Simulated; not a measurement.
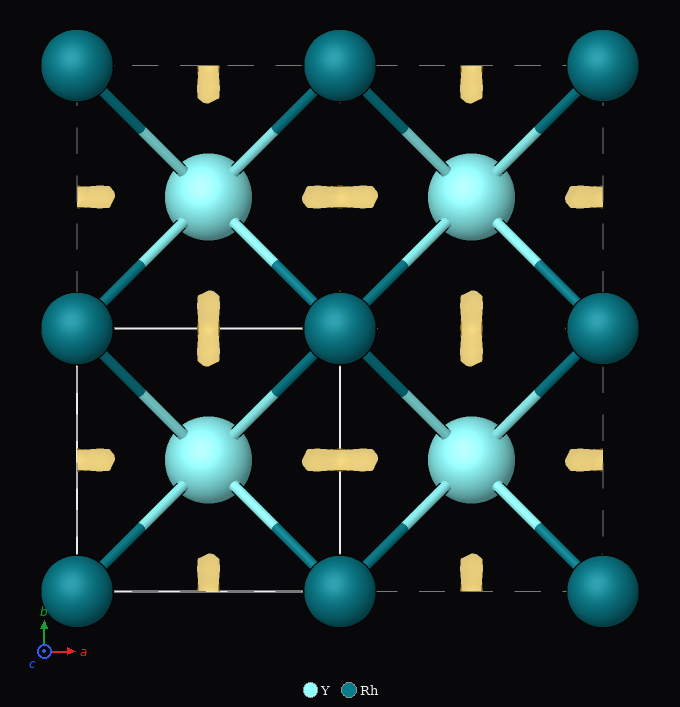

The yellow surface encloses the points that the centre of a probe sphere of radius 0.20 Å can occupy in YRh (Pm-3m), computed on a grid of about 0.14 Å (2×2×2 cells shown, view along the c axis; pale faces close the region where the box cuts it).

Atoms are hard spheres with metallic radii: Y 1.80 Å, Rh 1.34 Å.

Source of the atomic positions: coordinates from a relaxation at a target pressure of 12 GPa with the program, DFT PBE, scalar-relativistic, plane waves, PAW.

```yaml
crystal:
  lattice:
    - [3.33186, 0.00000, 0.00000]
    - [0.00000, 3.33186, 0.00000]
    - [0.00000, 0.00000, 3.33186]
  atoms:
    - { symbol: Y, position: [0.50000, 0.50000, 0.50000] }
    - { symbol: Rh, position: [0.00000, 0.00000, 0.00000] }
```

> Do these regions connect?

They are isolated pockets that do not connect across cells.

> What share of the cell can the probe's centre reach?

About 1.4 % of the volume (0.51 Å³ of 37.0 Å³).

> Give the largest included and the largest free sphere.

The largest sphere that fits anywhere has a diameter of 0.71 Å; the largest that can travel through the crystal, about 0.2 Å.

> How does the connectivity change as the probe shrinks?

Below a radius of about 0.10 Å the space forms a three-dimensional network. These are grid estimates, good to about 0.05 Å.

Time and hardware: the run behind this (2 atoms in its input) took 13 s of wall time on one thread (processor not recorded). The program was a development build.
